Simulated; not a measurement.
```
CELL_PARAMETERS angstrom
4.91491 0.00000 0.00000
0.00000 3.69915 0.00000
0.00000 0.00000 7.00714
ATOMIC_POSITIONS crystal
Si 0.29189 0.75000 0.61325
Si 0.70811 0.25000 0.38675
Si 0.20811 0.25000 0.11325
Si 0.79189 0.75000 0.88675
Ni 0.95783 0.75000 0.20762
Ni 0.04217 0.25000 0.79238
Ni 0.54217 0.25000 0.70762
Ni 0.45783 0.75000 0.29238
Ni 0.82842 0.75000 0.56032
Ni 0.17158 0.25000 0.43968
Ni 0.67158 0.25000 0.06032
Ni 0.32842 0.75000 0.93968
```

Space group Pnma; computed without spin polarisation; PAW files of the earlier set (soft_1).

The calculation used an electronic-structure code, DFT PBEsol, scalar-relativistic, plane waves, PAW.

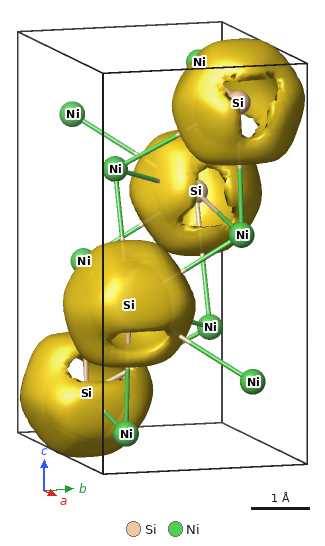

SiNi₂. Isosurface of the ELF at 0.55 (yellow), seen slightly off an axis. Only the valence region is drawn (cores and ρ < 0.01 e/Å³ removed). Sticks mark near contacts.

In a PAW calculation such maps are meaningful between the atoms, not at the nuclei.

Q: Identify the bonds, lone pairs and shells in this picture.

A: The surface consists of four regions wrapped around Si (the valence shell of each), counted in one cell of 12 atoms. Regions shared between cells count once. Profiles from the grid: Si–Ni (2.29 Å): the ELF peaks at about 0.65 in the valence shell of Si, 0.9 Å from its nucleus, and is about 0.45 at the midpoint. Si–Ni (2.39 Å): the ELF peaks at about 0.65 in the valence shell of Si, 0.9 Å from its nucleus, and is about 0.45 at the midpoint.

Q: Does the calculation make it a metal, or give it a gap?

A: It has no gap at the Fermi level at this level of theory.

Time and hardware: the PBEsol cell relaxation behind this (12 atoms in its input) took 2.2 min on 8 threads of Intel Xeon Platinum 8375C (Ice Lake), with a peak memory of 2 GiB. Command: `dft run input.yaml --threads 8 --pin off --max-ram 16384MiB --backend cpu --events-out ev --progress --plain --runs-dir out`. The host was shared, so the time is rough. The program was a development build.
